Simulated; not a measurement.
**ZnO: density, localisation and related maps**

```
Zn O
1.0
     1.68955    2.92638   -0.08539
    -5.05887    2.92073    0.00003
    -0.09262   -0.16036    7.74886
Zn O
4 4
Cartesian
  -5.0568 2.8661 1.9372
  -1.6826 2.8689 1.8945
  -0.0947 -0.1057 5.8116
  -1.7793 2.8178 5.7690
  -3.4140 1.8107 5.8117
  -0.0398 1.8135 5.7690
  -1.7375 0.9497 1.9372
  -3.4221 3.8732 1.8945
```

Space group C2/c; a structure from a database of computed crystals, not necessarily the ambient phase; changed on purpose from its base cell (strained and moved within a subgroup); not relaxed (largest force 0.4 eV/Å); computed pressure about −6 GPa in this cell.

The calculation used DFT PBE, scalar-relativistic, plane waves, PAW.

Core electrons are frozen (PAW), and the valence fields are smoothed inside the atomic spheres.

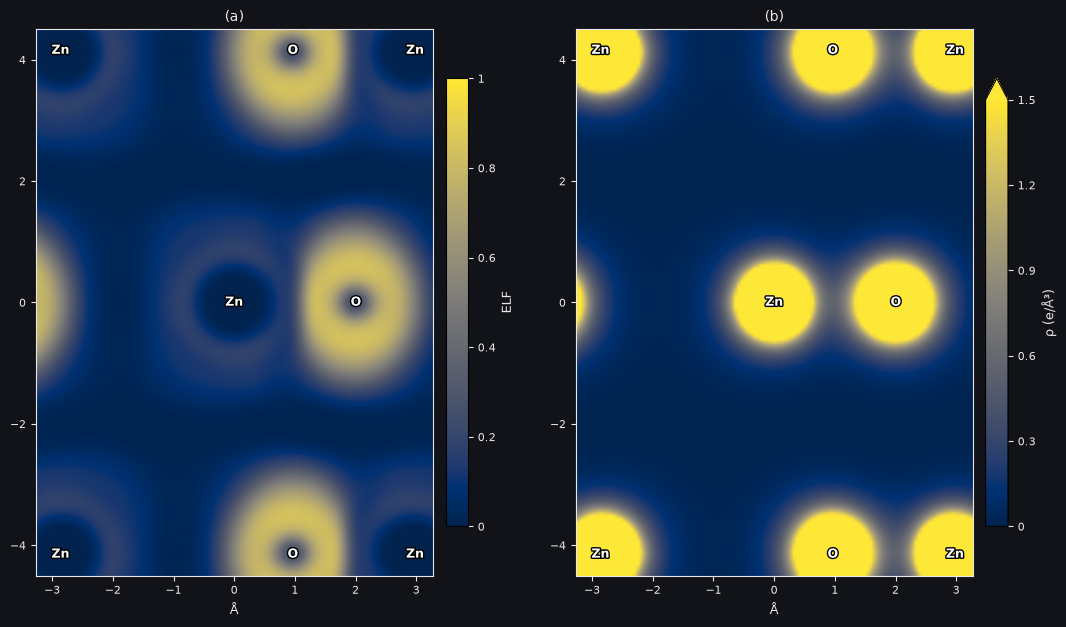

Figure 1. (a) electron localisation function; (b) valence charge density (pseudo) on the (101̄) plane of the conventional cell.

Interpret the plot.

Answer. Atoms in the plane: Zn and O.
Zn–O (2.01 Å): the density is about 0.56 e/Å³ at the midpoint; the ELF peaks at about 0.85 in the valence shell of O, 0.6 Å from its nucleus, and is about 0.25 at the midpoint: no shared electron pair shows on this line.
Between the atoms the lowest density in this plane is 0.009 e/Å³.
The ELF also peaks beside O, away from the bonds: lone-pair regions.

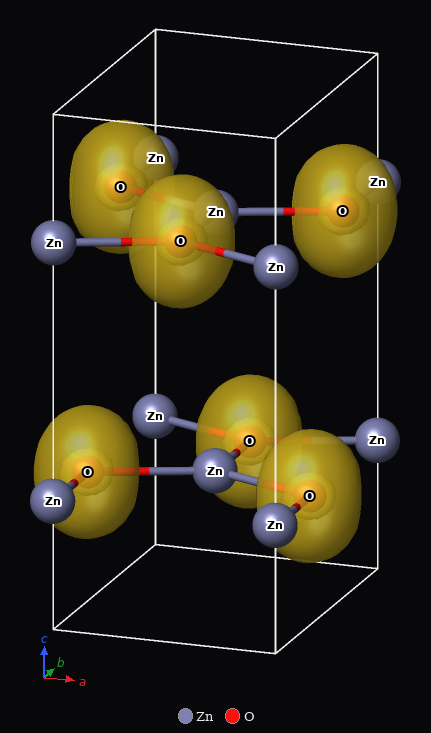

Figure 2. Isosurface of the electron localisation function at 0.7 (yellow), seen slightly off an axis. Only the valence region is drawn (cores and ρ < 0.01 e/Å³ removed). Sticks mark near contacts.

Identify the bonds, lone pairs and shells in this picture.

Answer. The surface consists of four regions wrapped around O (the valence shell of each), counted in one cell of 8 atoms. Regions shared between cells count once. Along the contacts the grid gives the following. Zn–O (1.92 Å): the ELF peaks at about 0.80 in the valence shell of O, 0.6 Å from its nucleus, and is about 0.30 at the midpoint; no shared electron pair shows on this line.

Does the calculation give a band gap?

Answer. It is gapped, with a Kohn–Sham gap of 0.82 eV on the k-point mesh (the band edges may lie off the mesh, which would make the gap smaller).

Cost: the PBE single point behind this (4 atoms in its input) took 40 s of wall time on one thread (processor not recorded). Command: `dft run input.yaml --threads 1 --pin off --max-ram 1331MiB --backend cpu --events-out ev --progress --plain --runs-dir out`. The program was a development build.
